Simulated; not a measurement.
C24H: geometry relaxation (part 1 of 3)

System: C24H (slab, 25 atoms in the cell).
Method: DFT PBE+D3(BJ), scalar-relativistic, plane waves, PAW, no spin polarisation.

The structure derives from a Materials Project entry. The input holds or restrains some coordinates. Figures and captions count atoms from 1; the log counts them from 0 in places.

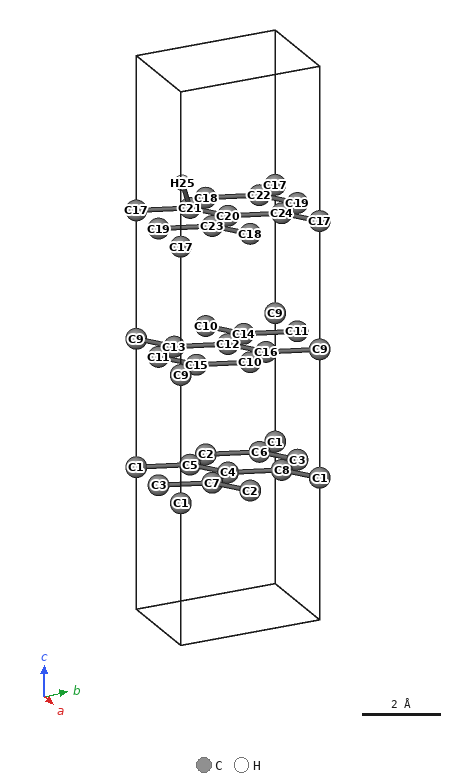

The input geometry (ball-and-stick view of the cell of the calculation, with the vacuum cut short, seen slightly off an axis; atoms are numbered from 1 in the order of the input). An atom can appear more than once, as a periodic image.

## Input file
```yaml
crystal:
  lattice:
    - [4.9299480855, 0.0, 0.0]
    - [-2.4649740427, 4.2694602813, 0.0]
    - [0.0, 0.0, 25.7441729792]
  atoms:
    - { symbol: C, position: [0.0, 0.0, 0.3301718026] }
    - { symbol: C, position: [0.0, 0.5, 0.3301718026] }
    - { symbol: C, position: [0.5, 0.0, 0.3301718026] }
    - { symbol: C, position: [0.5, 0.5, 0.3301718026] }
    - { symbol: C, position: [0.1666666667, 0.3333333333, 0.3301718026] }
    - { symbol: C, position: [0.1666666667, 0.8333333333, 0.3301718026] }
    - { symbol: C, position: [0.6666666667, 0.3333333333, 0.3301718026] }
    - { symbol: C, position: [0.6666666667, 0.8333333333, 0.3301718026] }
    - { symbol: C, position: [0.0, 0.0, 0.4611562585] }
    - { symbol: C, position: [0.0, 0.5, 0.4611562585] }
    - { symbol: C, position: [0.5, 0.0, 0.4611562585] }
    - { symbol: C, position: [0.5, 0.5, 0.4611562585] }
    - { symbol: C, position: [0.3333333333, 0.1666666667, 0.4611562585] }
    - { symbol: C, position: [0.3333333333, 0.6666666667, 0.4611562585] }
    - { symbol: C, position: [0.8333333333, 0.1666666667, 0.4611562585] }
    - { symbol: C, position: [0.8333333333, 0.6666666667, 0.4611562585] }
    - { symbol: C, position: [0.0, 0.0, 0.5921407144] }
    - { symbol: C, position: [0.0, 0.5, 0.5921407144] }
    - { symbol: C, position: [0.5, 0.0, 0.5921407144] }
    - { symbol: C, position: [0.5, 0.5, 0.5921407144] }
    - { symbol: C, position: [0.1666666667, 0.3333333333, 0.5921407144] }
    - { symbol: C, position: [0.1666666667, 0.8333333333, 0.5921407144] }
    - { symbol: C, position: [0.6666666667, 0.3333333333, 0.5921407144] }
    - { symbol: C, position: [0.6666666667, 0.8333333333, 0.5921407144] }
    - { symbol: H, position: [0.25, 0.25, 0.6232157076] }
basis:
  ecutwfc: 420
kpoints:
  mp_grid: { grid: [6, 6, 1] }
hamiltonian:
  xc: pbe
  dispersion: d3bj
scf:
  occupations: { method: gaussian, width: 0.1 }
output:
  forces: true
  eigenvalues: true
  write_density: true
  write_potential: true
  elf: true
  volumetric_format: npy
relax:
  adjacent_minimum: "off"
  f_tol: 0.03
  max_steps: 70
  constraints: [{ sites: [0, 1, 2, 3, 4, 5, 6, 7] }]
efield:
  axis: 3
  dipole_correction: true
```

Run as:
```bash
dft run input.yaml --threads 2 --pin off --max-ram 5120MiB --backend cpu --events-out ev --progress --plain --runs-dir out
```

## Output
```
Engine: dft, x86_64-unknown-linux-gnu
Pseudopotentials: kind: paw
Pseudopotential: C, paw, valence charge 4, recommended cutoff 420 eV (normal), C.paw
Pseudopotential: H, paw, valence charge 1, recommended cutoff 420 eV (normal), H.paw
Functional definition: PBE
  parameter kappa = 0.804
  parameter beta = 0.06672455060314922
  exchange = pbe_x(kappa = kappa, mu = beta*pi^2/3)
  correlation = pbe_c(beta = beta)
Crystal: 25 atoms, lattice volume = 541.869 Å³
Basis set: ecut = 420 eV, 10581 PW (Γ), exchange–correlation on 72×72×360 points (8 copies of the dense FFT grid, shifted against one another)
Bands: 74, of which v1, the nominal top of the filled ones, is band 49 counted from 1 (48 counted from 0)
Symmetry: 2 space group operations
Space group: Cm (ITA 8), of the structure as read, at distance tolerance 8.2e-5 Å
k-points: 13 of 36 (time reversal used)
Non-local potential: C, projectors of the file, l = 0: 2, l = 1: 2, l = 2: 1
Non-local potential: H, projectors of the file, l = 0: 2, l = 1: 1
PAW form: soft (Blöchl's): semilocal exchange-correlation on the pseudo side does not see the compensation charge
PAW one-centre angular grid: C, 110 points (default); XC on 64 Gauss nodes
PAW one-centre angular grid: H, 110 points (default); XC on 64 Gauss nodes
Initial density: superposition of atomic densities (neutral atoms: chi_scale 0, normalization atom), corrected by the library's trained network
Initial wavefunctions: pseudopotential atomic-orbital guess
Functional: x = pbe(κ = 0.804, μ = 0.2195149727645171), c = pbe(β = 0.06672455060314922)
SCF iter   1: F=—  HF=-6037.932508 eV  |F-HF|=—  |Δ(HF+E_count)|=         —  Δρ=4.56e-3  dr2=5.00e-1  ethr=1.77e-3  p=0.043 e·Å  D=1.43e-2 V/Å  ΔV_dip=-0.37 eV  dr2_dipole=1.73e-1  V_vac-E_F(+/−)=3.78/4.15 eV  ⟨swp⟩=14.9  Hψ=7799  notcnv=0  defer=109
efield: sawtooth ramp at fractional position 0.9267 (placed from the atoms, in the widest stretch of the axis that holds none; the zero of the levels goes with the place), width 0.1000; the density the first Hamiltonian is built on has a dipole p = 0.043 e·Å; the dipole correction subtracts the counter field D = 1.43e-2 V/Å, which shifts the + side's vacuum level by -0.37 eV against the − side's; the planar-averaged density in the ramp window peaks in size at 2.2e-5 e/Å³
preconditioner: auto → LDOS  [insulator: Δε(μ)=0.221 eV  Ē_g=14.913 eV  σ=0.100 eV  W_gap=0.64  n_scr=82 (ndim 8)  ℏωp=15.7 eV  f_vac=0.593  D(μ)=2.93/eV (n_scr^D=8)  ε∞_Penn≈2.1  β→1.0]
SCF iter   2: F=—  HF=-6037.874000 eV  |F-HF|=—  |Δ(HF+E_count)|=   5.85e-2  Δρ=3.11e-3  dr2=5.66e-2  ethr=5.16e-4  p=0.141 e·Å  D=4.71e-2 V/Å  ΔV_dip=-1.21 eV  dr2_dipole=6.80e-4  V_vac-E_F(+/−)=2.93/4.14 eV  ⟨swp⟩=2.9  Hψ=1518  notcnv=0  defer=236
SCF iter   3: F=—  HF=-6037.872944 eV  |F-HF|=—  |Δ(HF+E_count)|=   1.06e-3  Δρ=2.75e-3  dr2=3.95e-2  ethr=5.83e-5  p=0.161 e·Å  D=5.39e-2 V/Å  ΔV_dip=-1.39 eV  dr2_dipole=1.29e-4  V_vac-E_F(+/−)=2.90/4.28 eV  ⟨swp⟩=2.0  Hψ=1395  notcnv=0  defer=236
SCF iter   4: F=—  HF=-6037.863114 eV  |F-HF|=—  |Δ(HF+E_count)|=   9.83e-3  Δρ=3.82e-4  dr2=1.23e-3  ethr=4.08e-5  p=0.160 e·Å  D=5.33e-2 V/Å  ΔV_dip=-1.37 eV  dr2_dipole=1.05e-4  V_vac-E_F(+/−)=2.90/4.28 eV  ⟨swp⟩=2.1  Hψ=1680  notcnv=0  defer=221
SCF iter   5: F=—  HF=-6037.863105 eV  |F-HF|=—  |Δ(HF+E_count)|=   8.51e-6  Δρ=1.65e-4  dr2=3.19e-4  ethr=1.27e-6  p=0.160 e·Å  D=5.35e-2 V/Å  ΔV_dip=-1.38 eV  dr2_dipole=1.61e-5  V_vac-E_F(+/−)=2.88/4.26 eV  ⟨swp⟩=2.0  Hψ=1125  notcnv=0  defer=221
SCF iter   6: F=—  HF=-6037.863096 eV  |F-HF|=—  |Δ(HF+E_count)|=   8.66e-6  Δρ=6.94e-5  dr2=6.89e-5  ethr=3.28e-7  p=0.161 e·Å  D=5.38e-2 V/Å  ΔV_dip=-1.39 eV  dr2_dipole=1.72e-5  V_vac-E_F(+/−)=2.88/4.27 eV  ⟨swp⟩=2.0  Hψ=1108  notcnv=0  defer=221
SCF iter   7: F=-6037.863100 eV  HF=-6037.863106 eV  |F-HF|=6.26e-6  |Δ(HF+E_count)|=   9.43e-6  Δρ=3.34e-5  dr2=1.18e-5  ethr=2.32e-8  p=0.161 e·Å  D=5.37e-2 V/Å  ΔV_dip=-1.38 eV  dr2_dipole=1.77e-6  V_vac-E_F(+/−)=2.88/4.27 eV  ⟨swp⟩=30.5  Hψ=12377  notcnv=0
SCF 1 converged in 7 iterations: F = -6037.863100 eV  dr2 = 1.18e-5
  greatest PAW one-centre occupation: 0.680 electrons in one spin orbital (limit 2), on the C atom at site 20 (counted from 0), in its partial waves of l = 0
relax step   1: F+E_penalty+E_count = -6037.86309960 eV  Δ(F+E_penalty+E_count) = +0.000e0 eV  max|allowed force component| = 4.787e0 eV/Å  Δτ_max = 0.0000 Å  (7 SCF iters, dr2 threshold 2.25e-5 eV, accepted)
Initial density: handed on by an earlier stage of this run
Initial wavefunctions: those handed on with the density
iter 1 solved again at ethr=1.79e-4 eV; its pass at ethr=3.10e-3 eV (dr2=1.73e-1 eV) is discarded
SCF iter   1: F=—  HF=-6038.638466 eV  |F-HF|=—  |Δ(HF+E_count)|=         —  Δρ=6.03e-3  dr2=1.77e-1  ethr=1.79e-4  p=0.161 e·Å  D=5.37e-2 V/Å  ΔV_dip=-1.38 eV  dr2_dipole=2.11e-2  V_vac-E_F(+/−)=2.97/4.35 eV  ⟨swp⟩=1.5  Hψ=3634  notcnv=0  defer=138
efield: sawtooth ramp at fractional position 0.9267 (handed on by an earlier solve), width 0.1000; the density the first Hamiltonian is built on has a dipole p = 0.161 e·Å; the dipole correction subtracts the counter field D = 5.37e-2 V/Å, which shifts the + side's vacuum level by -1.38 eV against the − side's; the planar-averaged density in the ramp window peaks in size at 4.2e-7 e/Å³
preconditioner: auto → LDOS  [metal: Δε(μ)=0.052 eV  Ē_g=14.688 eV  σ=0.100 eV  W_gap=0.29  n_scr=82 (ndim 8)  ℏωp=15.7 eV  f_vac=0.595  D(μ)=2.60/eV (n_scr^D=6)  β→1.0]
SCF iter   2: F=—  HF=-6038.614155 eV  |F-HF|=—  |Δ(HF+E_count)|=   2.43e-2  Δρ=2.37e-3  dr2=4.69e-2  ethr=1.79e-4  p=0.153 e·Å  D=5.12e-2 V/Å  ΔV_dip=-1.32 eV  dr2_dipole=4.04e-5  V_vac-E_F(+/−)=2.92/4.24 eV  ⟨swp⟩=2.0  Hψ=1426  notcnv=0  defer=138
SCF iter   3: F=—  HF=-6038.604708 eV  |F-HF|=—  |Δ(HF+E_count)|=   9.45e-3  Δρ=6.33e-4  dr2=2.39e-3  ethr=4.84e-5  p=0.155 e·Å  D=5.19e-2 V/Å  ΔV_dip=-1.33 eV  dr2_dipole=3.54e-4  V_vac-E_F(+/−)=2.95/4.29 eV  ⟨swp⟩=2.0  Hψ=1696  notcnv=0  defer=203
SCF iter   4: F=—  HF=-6038.604667 eV  |F-HF|=—  |Δ(HF+E_count)|=   4.11e-5  Δρ=2.83e-4  dr2=6.45e-4  ethr=2.47e-6  p=0.153 e·Å  D=5.09e-2 V/Å  ΔV_dip=-1.31 eV  dr2_dipole=2.53e-6  V_vac-E_F(+/−)=2.95/4.26 eV  ⟨swp⟩=2.0  Hψ=1436  notcnv=0  defer=201
SCF iter   5: F=—  HF=-6038.604620 eV  |F-HF|=—  |Δ(HF+E_count)|=   4.71e-5  Δρ=1.74e-4  dr2=2.18e-4  ethr=6.65e-7  p=0.154 e·Å  D=5.15e-2 V/Å  ΔV_dip=-1.32 eV  dr2_dipole=1.28e-5  V_vac-E_F(+/−)=2.95/4.28 eV  ⟨swp⟩=2.0  Hψ=1245  notcnv=0  defer=201
SCF iter   6: F=-6038.604584 eV  HF=-6038.604600 eV  |F-HF|=1.56e-5  |Δ(HF+E_count)|=   2.03e-5  Δρ=7.40e-5  dr2=3.84e-5  ethr=1.03e-7  p=0.153 e·Å  D=5.12e-2 V/Å  ΔV_dip=-1.32 eV  dr2_dipole=2.25e-8  V_vac-E_F(+/−)=2.95/4.27 eV  ⟨swp⟩=22.4  Hψ=10572  notcnv=0
SCF 2 converged in 6 iterations: F = -6038.604584 eV  dr2 = 3.84e-5
[... from here on the iterations of each SCF are left out, up to the last one ...]
relax step   2: F+E_penalty+E_count = -6038.60458394 eV  Δ(F+E_penalty+E_count) = -7.415e-1 eV  max|allowed force component| = 2.625e0 eV/Å  Δτ_max = 0.1618 Å  (6 SCF iters, dr2 threshold 1.00e-4 eV, accepted)
efield: sawtooth ramp at fractional position 0.9267 (handed on by an earlier solve), width 0.1000; the density the first Hamiltonian is built on has a dipole p = 0.153 e·Å; the dipole correction subtracts the counter field D = 5.12e-2 V/Å, which shifts the + side's vacuum level by -1.32 eV against the − side's; the planar-averaged density in the ramp window peaks in size at 8.6e-7 e/Å³
preconditioner: auto → LDOS  [insulator: Δε(μ)=0.145 eV  Ē_g=14.655 eV  σ=0.100 eV  W_gap=0.69  n_scr=82 (ndim 8)  ℏωp=15.7 eV  f_vac=0.594  D(μ)=2.15/eV (n_scr^D=6)  ε∞_Penn≈2.1  β→1.0]
SCF 3 converged in 9 iterations: F = -6039.203887 eV  dr2 = 1.42e-5
relax step   3: F+E_penalty+E_count = -6039.20388656 eV  Δ(F+E_penalty+E_count) = -5.993e-1 eV  max|allowed force component| = 1.302e0 eV/Å  Δτ_max = 0.1952 Å  (9 SCF iters, dr2 threshold 1.00e-4 eV, accepted)
efield: sawtooth ramp at fractional position 0.9267 (handed on by an earlier solve), width 0.1000; the density the first Hamiltonian is built on has a dipole p = 0.125 e·Å; the dipole correction subtracts the counter field D = 4.18e-2 V/Å, which shifts the + side's vacuum level by -1.08 eV against the − side's; the planar-averaged density in the ramp window peaks in size at 8.9e-7 e/Å³
preconditioner: auto → LDOS  [metal: Δε(μ)=0.061 eV  Ē_g=14.666 eV  σ=0.100 eV  W_gap=0.32  n_scr=82 (ndim 8)  ℏωp=15.7 eV  f_vac=0.593  D(μ)=5.16/eV (n_scr^D=10)  β→1.0]
SCF 4 converged in 7 iterations: F = -6039.619335 eV  dr2 = 4.84e-5
relax step   4: F+E_penalty+E_count = -6039.61933520 eV  Δ(F+E_penalty+E_count) = -4.154e-1 eV  max|allowed force component| = 1.003e0 eV/Å  Δτ_max = 0.2000 Å  (7 SCF iters, dr2 threshold 1.00e-4 eV, accepted)
efield: sawtooth ramp at fractional position 0.9267 (handed on by an earlier solve), width 0.1000; the density the first Hamiltonian is built on has a dipole p = 0.103 e·Å; the dipole correction subtracts the counter field D = 3.45e-2 V/Å, which shifts the + side's vacuum level by -0.89 eV against the − side's; the planar-averaged density in the ramp window peaks in size at 1.5e-6 e/Å³
preconditioner: auto → LDOS  [metal: Δε(μ)=0.010 eV  Ē_g=14.652 eV  σ=0.100 eV  W_gap=0.05  n_scr=82 (ndim 8)  ℏωp=15.7 eV  f_vac=0.593  D(μ)=8.19/eV (n_scr^D=54)  β→1.0]
SCF 5 converged in 9 iterations: F = -6039.798772 eV  dr2 = 4.03e-5
relax step   5: F+E_penalty+E_count = -6039.79877218 eV  Δ(F+E_penalty+E_count) = -1.794e-1 eV  max|allowed force component| = 3.379e-1 eV/Å  Δτ_max = 0.1950 Å  (9 SCF iters, dr2 threshold 1.00e-4 eV, accepted)
efield: sawtooth ramp at fractional position 0.9267 (handed on by an earlier solve), width 0.1000; the density the first Hamiltonian is built on has a dipole p = 0.089 e·Å; the dipole correction subtracts the counter field D = 2.96e-2 V/Å, which shifts the + side's vacuum level by -0.76 eV against the − side's; the planar-averaged density in the ramp window peaks in size at 4.4e-7 e/Å³
preconditioner: auto → LDOS  [metal: Δε(μ)=0.046 eV  Ē_g=14.661 eV  σ=0.100 eV  W_gap=0.25  n_scr=82 (ndim 8)  ℏωp=15.7 eV  f_vac=0.589  D(μ)=8.31/eV (n_scr^D=54)  β→1.0]
SCF 6 converged in 9 iterations: F = -6039.827430 eV  dr2 = 1.27e-5
relax step   6: F+E_penalty+E_count = -6039.82743015 eV  Δ(F+E_penalty+E_count) = -2.866e-2 eV  max|allowed force component| = 4.190e-1 eV/Å  Δτ_max = 0.1576 Å  (9 SCF iters, dr2 threshold 1.29e-5 eV, accepted)
efield: sawtooth ramp at fractional position 0.9267 (handed on by an earlier solve), width 0.1000; the density the first Hamiltonian is built on has a dipole p = 0.086 e·Å; the dipole correction subtracts the counter field D = 2.86e-2 V/Å, which shifts the + side's vacuum level by -0.74 eV against the − side's; the planar-averaged density in the ramp window peaks in size at 7.9e-7 e/Å³
preconditioner: auto → LDOS  [metal: Δε(μ)=0.023 eV  Ē_g=14.706 eV  σ=0.100 eV  W_gap=0.13  n_scr=82 (ndim 8)  ℏωp=15.7 eV  f_vac=0.592  D(μ)=7.23/eV (n_scr^D=42)  β→1.0]
SCF 7 converged in 8 iterations: F = -6039.806992 eV  dr2 = 1.83e-5
relax step   7: F+E_penalty+E_count = -6039.80699157 eV  Δ(F+E_penalty+E_count) = +2.044e-2 eV  max|allowed force component| = 7.091e-1 eV/Å  Δτ_max = 0.0845 Å  (8 SCF iters, dr2 threshold 1.99e-5 eV, rejected (line search))
efield: sawtooth ramp at fractional position 0.9267 (handed on by an earlier solve), width 0.1000; the density the first Hamiltonian is built on has a dipole p = 0.098 e·Å; the dipole correction subtracts the counter field D = 3.29e-2 V/Å, which shifts the + side's vacuum level by -0.85 eV against the − side's; the planar-averaged density in the ramp window peaks in size at 1.5e-6 e/Å³
preconditioner: auto → LDOS  [metal: Δε(μ)=0.045 eV  Ē_g=14.665 eV  σ=0.100 eV  W_gap=0.25  n_scr=82 (ndim 8)  ℏωp=15.7 eV  f_vac=0.591  D(μ)=8.33/eV (n_scr^D=54)  β→1.0]
SCF 8 converged in 13 iterations: F = -6039.840068 eV  dr2 = 7.71e-8
  greatest PAW one-centre occupation: 0.675 electrons in one spin orbital (limit 2), on the C atom at site 22 (counted from 0), in its partial waves of l = 0
relax step   8: F+E_penalty+E_count = -6039.84006758 eV  Δ(F+E_penalty+E_count) = -1.264e-2 eV  max|allowed force component| = 4.043e-2 eV/Å  Δτ_max = 0.0422 Å  (13 SCF iters, accepted)
SCF iter   1: F=—  HF=-6039.847524 eV  |F-HF|=—  |Δ(HF+E_count)|=         —  Δρ=2.27e-3  dr2=2.25e-2  ethr=3.53e-4  p=0.090 e·Å  D=3.00e-2 V/Å  ΔV_dip=-0.77 eV  dr2_dipole=4.01e-4  V_vac-E_F(+/−)=3.52/4.29 eV  ⟨swp⟩=2.1  Hψ=1889  notcnv=0  defer=220
efield: sawtooth ramp at fractional position 0.9267 (handed on by an earlier solve), width 0.1000; the density the first Hamiltonian is built on has a dipole p = 0.090 e·Å; the dipole correction subtracts the counter field D = 3.00e-2 V/Å, which shifts the + side's vacuum level by -0.77 eV against the − side's; the planar-averaged density in the ramp window peaks in size at 7.0e-7 e/Å³
preconditioner: auto → LDOS  [metal: Δε(μ)=0.044 eV  Ē_g=14.687 eV  σ=0.100 eV  W_gap=0.24  n_scr=82 (ndim 8)  ℏωp=15.7 eV  f_vac=0.591  D(μ)=8.16/eV (n_scr^D=54)  β→1.0]
SCF iter   2: F=—  HF=-6039.845433 eV  |F-HF|=—  |Δ(HF+E_count)|=   2.09e-3  Δρ=1.16e-3  dr2=1.92e-2  ethr=2.32e-5  p=0.090 e·Å  D=3.01e-2 V/Å  ΔV_dip=-0.77 eV  dr2_dipole=1.46e-3  V_vac-E_F(+/−)=3.52/4.29 eV  ⟨swp⟩=2.2  Hψ=1672  notcnv=0  defer=234
SCF iter   3: F=—  HF=-6039.840721 eV  |F-HF|=—  |Δ(HF+E_count)|=   4.71e-3  Δρ=1.31e-4  dr2=6.67e-5  ethr=1.98e-5  p=0.089 e·Å  D=2.99e-2 V/Å  ΔV_dip=-0.77 eV  dr2_dipole=1.75e-5  V_vac-E_F(+/−)=3.52/4.29 eV  ⟨swp⟩=2.0  Hψ=1108  notcnv=0  defer=234
SCF iter   4: F=—  HF=-6039.840608 eV  |F-HF|=—  |Δ(HF+E_count)|=   1.12e-4  Δρ=3.50e-5  dr2=1.65e-5  ethr=6.88e-8  p=0.090 e·Å  D=3.01e-2 V/Å  ΔV_dip=-0.78 eV  dr2_dipole=1.33e-6  V_vac-E_F(+/−)=3.52/4.30 eV  ⟨swp⟩=2.0  Hψ=1349  notcnv=0  defer=234
SCF iter   5: F=—  HF=-6039.840606 eV  |F-HF|=—  |Δ(HF+E_count)|=   1.98e-6  Δρ=1.06e-5  dr2=6.51e-7  ethr=1.70e-8  p=0.090 e·Å  D=3.00e-2 V/Å  ΔV_dip=-0.77 eV  dr2_dipole=1.11e-8  V_vac-E_F(+/−)=3.52/4.29 eV  ⟨swp⟩=2.0  Hψ=1108  notcnv=0  defer=234
SCF iter   6: F=—  HF=-6039.840607 eV  |F-HF|=—  |Δ(HF+E_count)|=   5.37e-7  Δρ=7.06e-6  dr2=3.50e-7  ethr=1.03e-10  p=0.090 e·Å  D=3.00e-2 V/Å  ΔV_dip=-0.77 eV  dr2_dipole=4.84e-9  V_vac-E_F(+/−)=3.52/4.29 eV  ⟨swp⟩=17.9  Hψ=8275  notcnv=0
SCF iter   7: F=—  HF=-6039.840607 eV  |F-HF|=—  |Δ(HF+E_count)|=   1.48e-7  Δρ=4.74e-6  dr2=1.75e-7  ethr=3.61e-10  p=0.090 e·Å  D=3.00e-2 V/Å  ΔV_dip=-0.77 eV  dr2_dipole=1.03e-9  V_vac-E_F(+/−)=3.52/4.29 eV  ⟨swp⟩=2.1  Hψ=963  notcnv=0
SCF iter   8: F=-6039.840607 eV  HF=-6039.840607 eV  |F-HF|=1.74e-7  |Δ(HF+E_count)|=   1.73e-7  Δρ=2.97e-6  dr2=7.00e-8  ethr=1.03e-10  p=0.090 e·Å  D=3.00e-2 V/Å  ΔV_dip=-0.77 eV  dr2_dipole=4.71e-10  V_vac-E_F(+/−)=3.52/4.29 eV  ⟨swp⟩=12.3  Hψ=6599  notcnv=0
SCF 9 converged in 8 iterations: F = -6039.840607 eV  dr2 = 7.00e-8
relax step   9: F+E_penalty+E_count = -6039.84060717 eV  Δ(F+E_penalty+E_count) = -5.396e-4 eV  max|allowed force component| = 5.016e-3 eV/Å  Δτ_max = 0.0170 Å  (8 SCF iters, accepted)
```

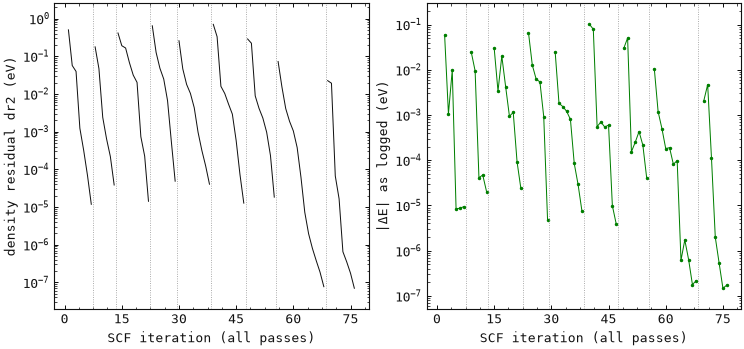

Convergence of the self-consistent field: density residual dr2 and size of the energy change against the SCF iteration. The dotted lines part the SCF passes of the relaxation: geometry steps, rejected trials and re-solves on a re-selected basis. The 9 passes take 6 to 13 iterations each, 76 in all.

A run of the PBE+D3(BJ) relaxation behind this (25 atoms in its input) took 6.3 min of wall time on 2 threads of Arm Neoverse V2, with a peak memory of 1 GiB. The host was shared, so the time is rough. The program was a development build.
